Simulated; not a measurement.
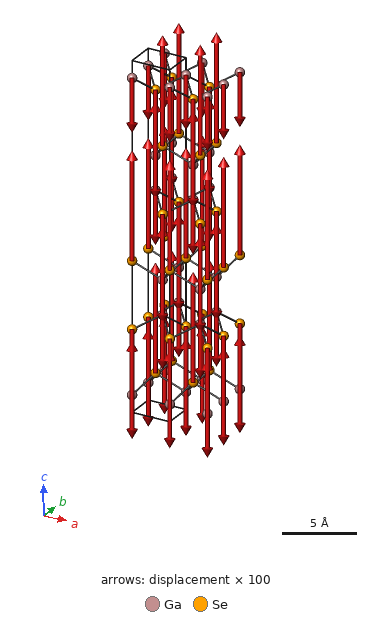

A relaxation of solid GaSe (set up in R3m). The starting structure is drawn; red arrows show the displacements (the part carried along by the change of the cell is left out), 100 times their true length.

Style: ball-and-stick. Shown: the conventional cell (3 times the calculation's cell), repeated 2 × 2 × 1 with one cell outlined, slightly off an axis. Lengths and directions refer to the drawn axes.

Case: relaxed under LDA.

All numbers below come from DFT LDA, scalar-relativistic, plane waves, PAW.

Input
```yaml
crystal:
  lattice:
    - [1.8734526235, 1.0816383765, 8.1684590061]
    - [-1.8734526235, 1.0816383765, 8.1684590061]
    - [0.0, -2.163276753, 8.1684590061]
  atoms:
    - { symbol: Ga, position: [0.9502009653, 0.9502009653, 0.9502009653] }
    - { symbol: Ga, position: [0.0494536813, 0.0494536813, 0.0494536813] }
    - { symbol: Se, position: [0.2357233762, 0.2357233762, 0.2357233762] }
    - { symbol: Se, position: [0.4306219771, 0.4306219771, 0.4306219771] }
basis:
  ecutwfc: 420
kpoints:
  mp_grid: { grid: [12, 12, 12] }
hamiltonian:
  xc: lda
scf:
  occupations: { method: fixed }
output:
  forces: true
  stress: true
  eigenvalues: true
relax:
  adjacent_minimum: "off"
  f_tol: 0.001
  max_steps: 60
  cell: { stress_tol: 0.01 }
```

Run as
```bash
dft run input.yaml --threads 2 --pin off --max-ram 7168MiB --backend cpu --events-out ev --progress --plain --runs-dir out
```

Describe the change and its energy.

Answer. The energy falls by 6.9 meV per atom in 5 accepted moves (6 points after the start). Largest force component: 0.17 eV/Å at the start, 0.00036 eV/Å at the end. Pressure: −1.88 GPa at the start and 0.00 GPa at the end. The SCF was repeated once at an unchanged geometry on a basis and grid sized afresh for the cell, which shifted the energy by 0.3 meV per atom at most. The largest moves relative to the cell, 0.077 Å, are those of Se3 and Se4. Se4 goes along +c. By element the largest moves are Se 0.077 Å, Ga 0.038 Å. The drawn cell changes as follows: a = b 3.747 → 3.714 Å (−0.9 %), c 24.505 → 23.458 Å (−4.3 %); the volume changes by −5.9 %. Some distances before and after: Ga1–Ga2 2.432 → 2.404 Å, Ga1–Se3 2.460 → 2.438 Å. The space group stays R3m (No. 160). Cost: 3.2 min on 2 threads of Intel(R) Xeon(R) Processor @ 2.70GHz, with other jobs on the host, peak memory 0.77 GiB.
